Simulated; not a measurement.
**TlBr (Pm-3m): band gap under exact exchange**

How does exact exchange change the gap of TlBr (Pm-3m)? Wanted for TlBr (Pm-3m): the band gap under exact exchange.

Program: an electronic-structure code, driven from Python. The levels of theory stand in the script. These are calculated values, not measurements.

**Experimental background.**

The values below come from reference works and suit a general comparison with calculation rather than a fine test. They refer to bulk crystals, except for the core level, which was measured on powder.

The cubic cell edge is given as 3.978 Å [12] and 0.398 nm [13]. The nearest-neighbour Tl–Br distance, in eightfold coordination, is 3.443 Å [15]; in this structure it is fixed by the cell edge and so does not test a calculation separately. Thermal expansion is large in this soft crystal and makes the cell edge at room temperature longer than that of a static lattice by about 1 %.

The static dielectric constant is 30 at 293 K [5] and 30.3 at 298 K [6], both for frequencies of 10³–10⁷ Hz, and a further compilation has 29.8 at 298 K [2]. The high-frequency constant ε∞, which contains only the electronic response, is 5.34 [1]. Most of the static response therefore comes from the displacement of the ions.

The band gap is 2.68 eV at room temperature [2][3], in one case for crystals grown by the Bridgman–Stockbarger method [3]. The same figure is listed elsewhere as the indirect gap [4], and it should be compared with the smallest calculated gap between different k points, not with the direct gap, which is larger.

The standard entropy of the solid is 120.5 J/(mol K) [11], also listed as 120 J/(mol K) [9] and, for 298 K, as 28.8 cal/(K mol) [10]. These agree within rounding once the units are converted.

The refractive index is 2.3 at 0.75 µm [16] and 2.652 at 0.436 µm [17]. The second wavelength corresponds to a photon energy above the indirect gap, so that index includes strong dispersion and should not be squared for comparison with ε∞.

The Tl 4f₇/₂ binding energy from X-ray photoemission is 119.3 ± 0.3 eV [18].

The enthalpy of sublimation, 31.4 kcal/mol, is an old value that applies at 732 K, the triple point [20], and not at room temperature.

Some values are less secure. A cell edge of 3.97 Å at room temperature [14] is slightly below the usual 3.99 Å, and so, to a lesser degree, is the 3.978 Å given above [12]. The density is given both as a specific gravity of 7.453 at 298 K [7] and as 7.56 g/cm³ [3][8]; the lower figure fits the usual cell edge, whereas the higher one requires the shorter cell. The enthalpy of fusion of 25.1 kJ/mol at 733 K [19] is an older value, well above the usual figure of about 16 kJ/mol.

Sources

[1] a printed reference work, on infrared lattice vibrations and dielectric constants of crystals
[2] a printed reference work, on semiconductor materials for photodiode detectors
[3] a printed reference work, on compound semiconductors for X-ray and gamma-ray detectors
[4] a printed reference work, on physical and electronic properties of compound semiconductors
[5] a printed reference work, on permittivity and ferroelectric Curie temperatures of crystals
[6] a printed reference work, on dielectric, thermal and elastic properties of optical crystals
[7] a printed reference work, on physical properties of optical materials
[8] a printed reference work, on semiconductor materials for gamma-ray detectors
[9] a printed reference work, on thermodynamic data and electrode potentials of thallium
[10] a printed reference work, on thermochemical data of tellurium, terbium, thallium, thorium compounds
[11] a printed reference work, on standard thermodynamic properties of inorganic and organic substances
[12] a printed reference work, on ionic crystal lattice energies and lattice constants
[13] a printed reference work, on lattice parameters of common binary compounds
[14] a printed reference work, on crystal structures and bandgaps of common solids
[15] a printed reference work, on interatomic distances in binary ionic crystal structures
[16] a printed reference work, on optical and thermal properties of window materials
[17] a printed reference work, on optical materials transmission and refractive index
[18] a printed reference work, on XPS binding energies of thallium, lead and bismuth compounds
[19] a printed reference work, on enthalpies of fusion of inorganic substances
[20] a printed reference work, on phase transition enthalpies of elements and inorganic compounds

This is context; the session makes no direct comparison.

## 1. The system

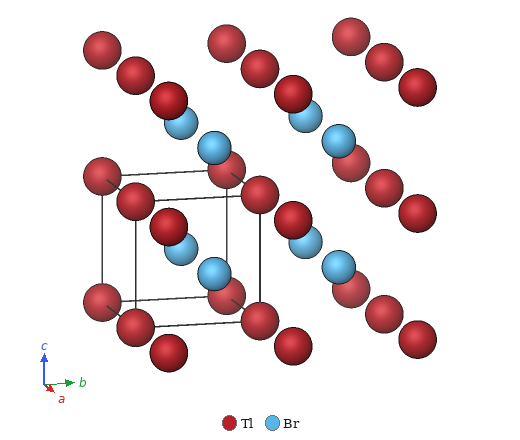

The starting structure, viewed slightly off an axis; thallium red, bromine blue. 2×2×2 cells are drawn. Atoms on cell faces are repeated.

No structure file is read: the coordinates are typed or built in the script.

## 2. The code

Input file tlbr_hybrid.py:

```python
# -*- coding: utf-8 -*-
import warnings

import dft as az
import numpy as np
import pandas as pd


def count_gap(report):
    # lowest empty less highest filled band, counting bands; zero where they overlap
    return max(report.get('gap_by_band_count_ev') or 0.0, 0.0)

warnings.simplefilter('ignore', az.DeckWarning)

lattice = az.Lattice.of(
    (3.98, 0.0, 0.0),
    (0.0, 3.98, 0.0),
    (0.0, 0.0, 3.98),
)
sites = [
    ('Tl', (0.0, 0.0, 0.0)),
    ('Br', (0.5, 0.5, 0.5)),
]
cell = az.Crystal(lattice=lattice)
for symbol, position in sites:
    cell = cell.atom(symbol, position)

model = (
    cell.calculation()
    .basis(450)
    .kpoints(3)
    .occupations('fixed')
    .band_table()
)
rows = []
for value in ['pbe', 'pbe0', 'r2scan']:
    report = model.functional(value).run().report
    width = report['fermi_energy_ev'] - min(e for e in report['eigenvalues_ev'][0] if e > report['fermi_energy_ev'] - 10)
    rows.append((value, count_gap(report), width, report.get('hybrid', {}).get('n_outer', 0), report['n_iterations']))
print(pd.DataFrame(rows, columns=['functional', 'gap by band count eV', 'E_F less lowest level within 10 eV (first k)', 'exchange loops', 'iterations']).round(4).to_string(index=False))
```

## 3. What the engine is handed

The package turns the script's settings into the engine's input (first run):

```yaml
crystal:
  lattice:
    - [3.98, 0.0, 0.0]
    - [0.0, 3.98, 0.0]
    - [0.0, 0.0, 3.98]
  atoms:
    - { symbol: Tl, position: [0.0, 0.0, 0.0] }
    - { symbol: Br, position: [0.5, 0.5, 0.5] }
basis:
  ecutwfc: 450.0
kpoints:
  mp_grid:
    grid: [3, 3, 3]
hamiltonian:
  xc: pbe
scf:
  occupations:
    method: fixed
output:
  eigenvalues: true
```

## 4. Launch

Command:

```bash
$ python tlbr_hybrid.py
```

What it wrote:

```text
functional  gap by band count eV  E_F less lowest level within 10 eV (first k)  exchange loops  iterations
       pbe                3.6354                                        9.5319               0          10
      pbe0                5.0723                                        4.2815               2          11
    r2scan                4.0256                                        9.9390               0           6
```

Wall time 7.6 s (1 thread of Arm Neoverse V2, shared host); peak memory 0.69 GiB.

## 5. Inputs of later runs

The engine's inputs for the other runs:

Run 2, against run 1:

```diff
@@ -15 +15 @@
-  xc: pbe
+  xc: pbe0
```

Run 3, against run 1:

```diff
@@ -15 +15 @@
-  xc: pbe
+  xc: r2scan
```

## 6. What each run gave

One row for each of the 3 runs:

| run | functional | energy (eV/atom) | gap on the mesh (eV) | SCF cycles | CPU time (s) |
| --- | --- | --- | --- | --- | --- |
| 1 | pbe | -7114.4933 | 3.64 | 10 | 0.38 |
| 2 | pbe0 | -7115.6587 | 5.07 | 11 | 4 |
| 3 | r2scan | -7126.6873 | 4.03 | 6 | 0.85 |

Totals hang on functional and potentials, so only runs at one level compare.

## 7. Outcome

```
     quantity  value
runs compared      3
```

What this shows: Run 3 has a cutoff far under the recommended one, so what rests on it isn't a property of the system. PBE gives 3.64 eV, PBE0 gives 5.07 eV and r2SCAN gives 4.03 eV. The widest is 1.44 eV above the narrowest. In some runs the cutoff lies under the one recommended for their potentials. Along an axis with an odd division the mesh misses the point at one half; a gap read on a finite mesh is an upper bound on this functional's gap. With fixed filling the reported Fermi level is the top filled level among the k-points of the SCF. Energy and stress may still move on a finer k-point mesh. Gaps are read on a coarse mesh, so the true band edges can lie between its points. Spin-orbit coupling is left out, which matters for heavy elements. The script silences the program's warnings, which a real study should read.
